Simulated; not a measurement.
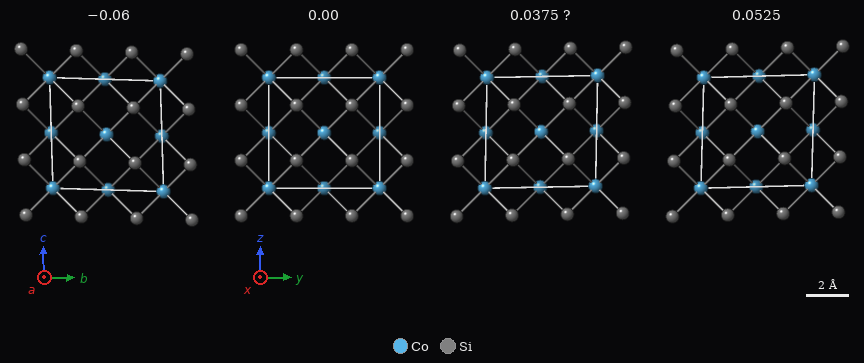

A crystal of CoSi2 (Fm-3m): the cell is strained in shear in the yz plane, with the atoms kept at their fractional coordinates. x, y and z are the Cartesian axes of the input. Style: ball-and-stick. Shown: the conventional cell (4 times the calculation's cell), along the a axis. Lengths and directions refer to the drawn axes.

Theory: DFT PBE, scalar-relativistic, plane waves, PAW. Settings: plane-wave cutoff 420 eV; k-point mesh 16 × 16 × 16; occupations gaussian; smearing width 0.15 eV; no spin polarisation. Energies (free energies at the smearing named) are counted from the relaxed crystal.

| engineering shear strain | ΔE (meV/atom) |
| --- | --- |
| −0.0600 | 21.5 |
| −0.0300 | 5.4 |
| 0.0000 | 0.0 |
| 0.0075 | 0.3 |
| 0.0150 | 1.4 |
| 0.0225 | 3.0 |
| 0.0375 | ? |
| 0.0450 | 12.2 |
| 0.0525 | 16.5 |

Question: One row is withheld. What is its energy?

Answer: A straight line between the two neighbours gives 9.1 meV/atom. A cubic through the four nearest rows (0.0150, 0.0225, 0.0450, 0.0525) gives, with Lagrange weights, (−0.2000)(1.4) + (0.5000)(3.0) + (1.0000)(12.2) + (−0.3000)(16.5) = 8.5 meV/atom. The calculation gives 8.4 meV/atom, so the cubic is 0.1 meV/atom too high and the straight line 0.7 meV/atom too high, as the curve bends upwards here.

The whole profile:

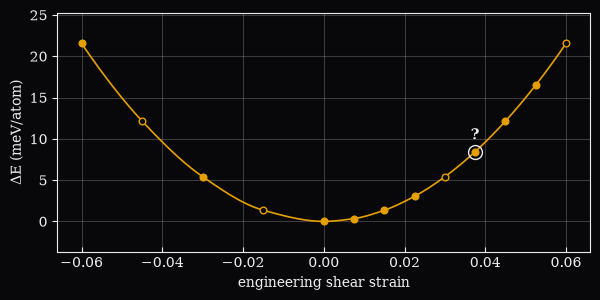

Run times: 9 of the runs behind this (PBE single point; inputs of 3 atoms) took 5.2 to 21 s of wall time each (median 16 s), on one thread of AMD EPYC 7R43 (Zen 3). Launch command: `dft run input.yaml --threads 1 --pin off --max-ram 2560MiB --backend cpu --events-out ev --progress --plain --runs-dir out`. The hosts were shared with other jobs. The program was a development build.
